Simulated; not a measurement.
Consider PbS.

Input file:

```
crystal:
  lattice:
    - [2.0637484146, -5.8692756833, 0.0]
    - [2.0637484146, 5.8692756833, 0.0]
    - [0.0, 0.0, 4.2604423703]
  atoms:
    - { symbol: Pb, position: [0.87227726, 0.12772274, 0.75] }
    - { symbol: Pb, position: [0.12772274, 0.87227726, 0.25] }
    - { symbol: S, position: [0.6436799886, 0.3563200114, 0.75] }
    - { symbol: S, position: [0.3563200114, 0.6436799886, 0.25] }
kpoints:
  mp_grid: { grid: [4, 4, 4] }
hamiltonian:
  xc: pbesol
scf:
  occupations: { method: fixed }
  n_extra_bands: 5
output:
  forces: true
  stress: true
  eigenvalues: true
  write_density: true
  write_potential: true
  elf: true
  volumetric_format: npy
```

Run with:

```sh
dft run input.yaml --threads 4 --pin off --max-ram 4608MiB --backend cpu --events-out ev --progress --plain --runs-dir out
```

Below, planes, directions and counts refer to the conventional cell (a = 4.13 Å, b = 11.74 Å, c = 4.26 Å, α = 90.00°, β = 90.00°, γ = 90.00°).

Space group Cmcm; a cell that goes back to a database of computed crystals (as listed there, or changed since), not necessarily the ambient phase; started from the database structure prototype, which need not be the ambient phase.

Computed with DFT, PBEsol, plane waves, PAW.

Predict the valence pseudo-density and electron localisation function between the atoms.

Pb–S (2.68 Å): ρ is about 0.38 e/Å³ halfway; the ELF peaks at about 0.85 in the valence shell of S, 0.8 Å from its nucleus, and drops to about 0.25 between the two atoms.
Pb–S (2.97 Å): ρ is about 0.22 e/Å³ halfway; the ELF peaks at about 0.85 in the valence shell of S, 0.8 Å from its nucleus, and drops to about 0.20 between the two atoms.

Does the calculation make it a metal, or give it a gap?

It is gapped, with a Kohn–Sham gap of 1.2 eV at the computed k-points (the band edges may lie off the mesh, which would make the gap smaller).

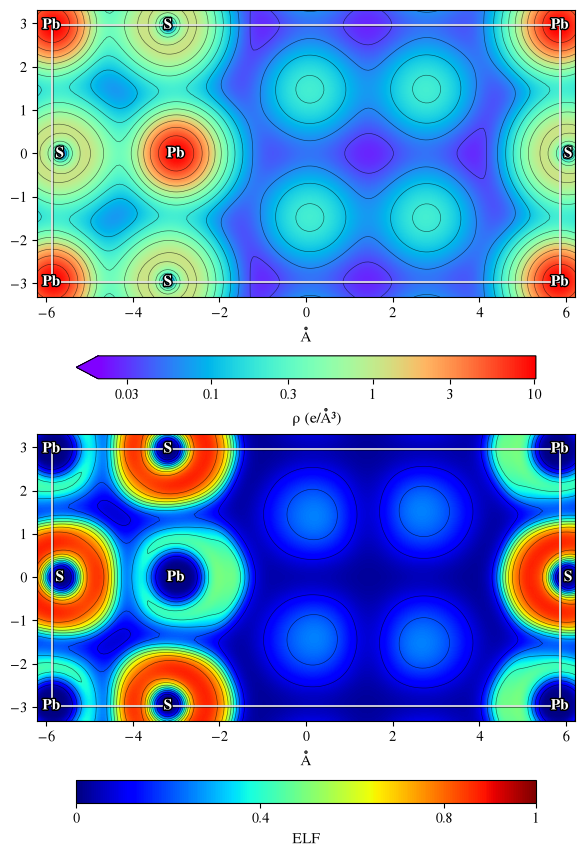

Computed valence pseudo-density and electron localisation function on the (101) plane of the conventional cell, in this order. 

Core electrons are frozen (PAW), and the valence fields are smoothed inside the atomic spheres.

Run time: the PBEsol single point behind this (4 atoms in its input) took 0.96 s (wall time) on 4 threads of Intel Xeon Platinum 8488C (Sapphire Rapids), with a peak memory of 0.46 GiB. The host was shared with other jobs. The program was a development build.
